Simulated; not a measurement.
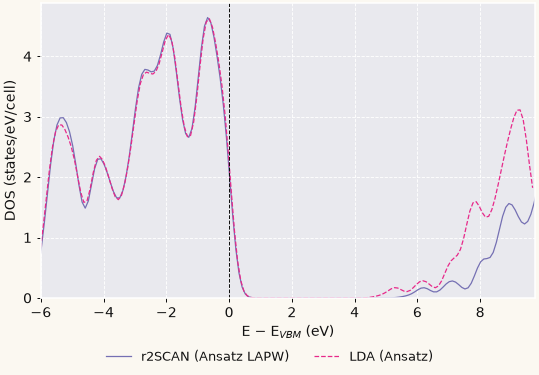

Total densities of states of Al₂O₃, space group P-6m2 (No. 187), 5 atoms in the cell (a = 2.884 Å, c = 9.337 Å (hexagonal axes)), by two methods on the same cell. The DOS curves are built from the levels of the k mesh with Gaussians 0.55 eV wide, which also blur the band edges; ripples of that width can come from the mesh. Each is counted from its own valence-band top.

**How do the methods compare?**

r2SCAN (LAPW) gives a gap of 5.65 eV and LDA gives a gap of 4.76 eV.

Settings. r2SCAN (LAPW): all-electron LAPW, no spin polarisation, no spin-orbit coupling, 11×11×3 k mesh, Fermi-Dirac smearing of 0.05 eV. LDA: built-in PAW, no spin polarisation, no spin-orbit coupling, 11×11×3 k mesh, 420 eV cutoff, Fermi-Dirac smearing of 0.05 eV.

Gaps are the smallest over all k points computed. The two runs differ in basis as well. The cell is at −4 GPa in r2SCAN (LAPW) and −7 GPa in LDA. LDA, GGA and most meta-GGA functionals understate gaps. The usual form of Al2O3 is corundum. LDA: the PAW data sets were made with another functional.

Wall-clock times with 5 atoms in the input: LDA band structure, 10 s on 2 threads of Arm Neoverse V2; r2SCAN band structure, 33 s on 4 threads of Intel Xeon at 2.5 GHz (Skylake/Cascade Lake). Each time covers all that its run computed. The hosts were shared, so the times are rough. The program was a development build.
